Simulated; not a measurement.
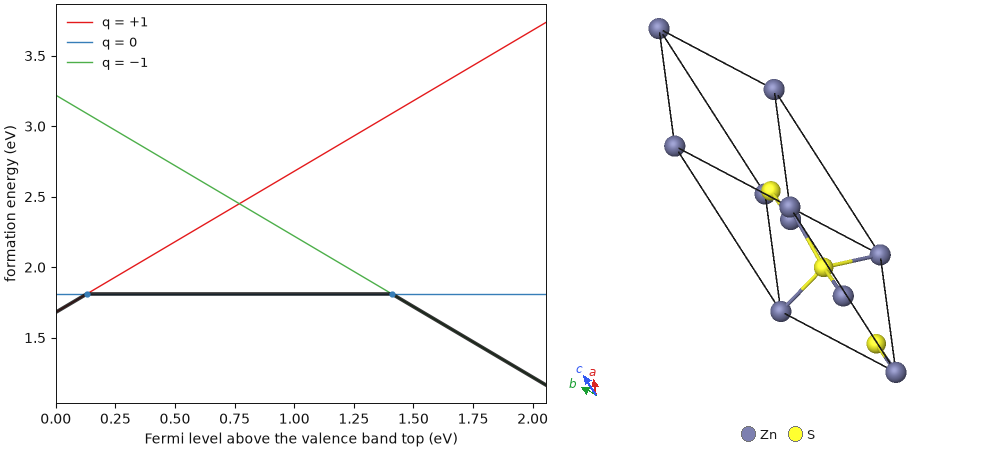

Figure. Formation energy of each charge state against the Fermi level for substitution (removed Zn, added Ni) in ZnS. The thick line follows the lowest charge state; the axis spans the host's computed gap. The cell is drawn beside the plot.

The stable charge changes at 0.13 eV (+1/0) and 1.41 eV (0/−1) above the valence band top. Of the charges run, the lowest is +1 at the valence band top, 0 at mid-gap and −1 at the conduction band bottom, 2.06 eV higher. With the Fermi level at mid-gap the formation energy is 1.8 eV against the elements' standard states.

How it was computed, with an electronic-structure code: charge states of a point defect in a periodic supercell, each relaxed, energies over the elements' standard states with the Fermi level at the host's valence band top, point-charge and potential alignment terms added, no band filling term, levels over that top; plane waves with PAW datasets; energies extrapolated to zero smearing. Level: PBE, allowed.

- host atoms in supercell: 30
- wave cutoff: 420 eV
- k mesh: 2×2×2
- occupations: Gaussian
- smearing width: 0.01 eV
- k shift: (0, 0, 0) (mesh steps)
- start displacement: 0.05 Å
- defect kind: substitution
- removed element: Zn
- added element: Ni
- defect place: (1, 1, 1) (fraction of the host cell vector)
- host gap: 2.057 eV
- static dielectric xx yy zz: (9.14, 9.14, 9.55)

Cell as given: a = 9.707 Å, b = 9.707 Å, c = 9.707 Å, α = 22.85°, β = 22.85°, γ = 22.85°; 6 atoms.

Keep in mind: a crossing between the sampled k points may be missed; another magnetic order may lie lower; charged cell in a neutralising background; coarse k mesh; fractional moment from partly filled bands; narrow smearing for a metal; random start near the defect, other minima possible; small supercell.

Wall times with 30 atoms in the input: PBE single point, 16 s on 4 threads of Arm Neoverse V2; PBE relaxation (3 runs), 79 s to 2.2 min each on 4 threads of AMD EPYC 9R45 (Zen 5). Launch command: `dft run input.yaml --threads 4 --pin off --max-ram 10240MiB --backend cpu --events-out ev --progress --plain --runs-dir out`. The times give a sense of scale, and aren't a controlled comparison. The machines were shared, so the times are rough. The program was a development build.
